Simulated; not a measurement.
System: Hf₂S.

Input

```
crystal:
  lattice:
    - [3.3881782364, 0.0, 0.0]
    - [-1.6940891182, 2.9342484253, 0.0]
    - [0.0, 0.0, 11.805041163]
  atoms:
    - { symbol: Hf, position: [0.6666666667, 0.3333333333, 0.8993957667] }
    - { symbol: Hf, position: [0.3333333333, 0.6666666667, 0.3993957667] }
    - { symbol: Hf, position: [0.6666666667, 0.3333333333, 0.6006042333] }
    - { symbol: Hf, position: [0.3333333333, 0.6666666667, 0.1006042333] }
    - { symbol: S, position: [0.0, 0.0, 0.75] }
    - { symbol: S, position: [0.0, 0.0, 0.25] }
basis:
  ecutwfc: 420
kpoints:
  mp_grid: { grid: [12, 12, 3] }
hamiltonian:
  xc: pbe
scf:
  occupations: { method: gaussian, width: 0.1 }
output:
  forces: true
  stress: true
  eigenvalues: true
  write_density: true
  write_potential: true
  elf: true
  volumetric_format: npy
```

Run with:

```sh
dft run input.yaml --threads 1 --pin off --max-ram 2560MiB --backend cpu --events-out ev --progress --plain --runs-dir out
```

Below, planes, directions and counts refer to the conventional cell (a = 3.39 Å, b = 3.39 Å, c = 11.81 Å, α = 90.00°, β = 90.00°, γ = 120.00°).

Space group P6₃/mmc; a structure from a database of computed crystals, not necessarily the ambient phase.

Level of theory: DFT PBE, scalar-relativistic, plane waves, PAW.

What can the converged valence pseudo-density and electron localisation function tell about the bonding?

Hf–S (2.63 Å): the density is about 0.35 e/Å³ at the midpoint; the ELF peaks at about 0.85 in the valence shell of S, 0.8 Å from its nucleus, and is about 0.30 at the midpoint (no shared electron pair shows on this line).
Hf–Hf (3.08 Å): ρ is about 0.21 e/Å³ halfway; the ELF is about 0.25 at the midpoint (no localised pair shows between them).
The ELF has a maximum of about 0.85 in the space between the atoms, 2.0 Å from four Hf atoms, on no atom or two-centre bond.

Does the calculation give a band gap?

It has no gap at the Fermi level at this level of theory.

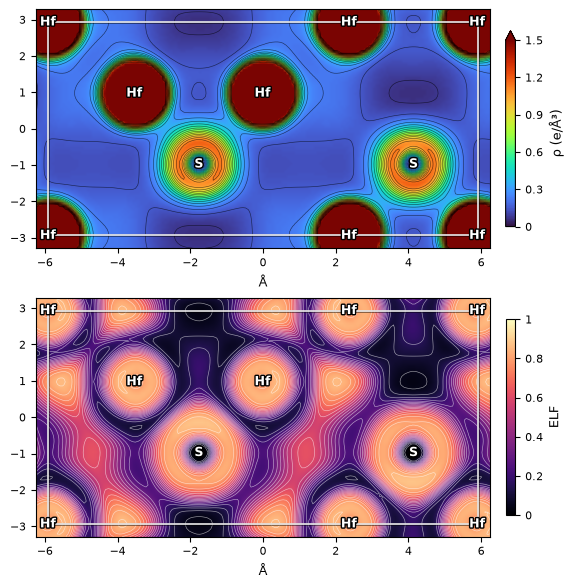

Computed valence pseudo-density and electron localisation function on the (110) plane of the conventional cell, in this order. 

The density is the valence pseudo-density of a PAW calculation; it isn't the true density close to the nuclei.

Cost: a run of the PBE single point behind this (6 atoms in its input) took 63 s of wall time on one thread of Intel Xeon at 2.5 GHz (Skylake/Cascade Lake), with a peak memory of 0.53 GiB. The host was shared with other jobs. The program was a development build.
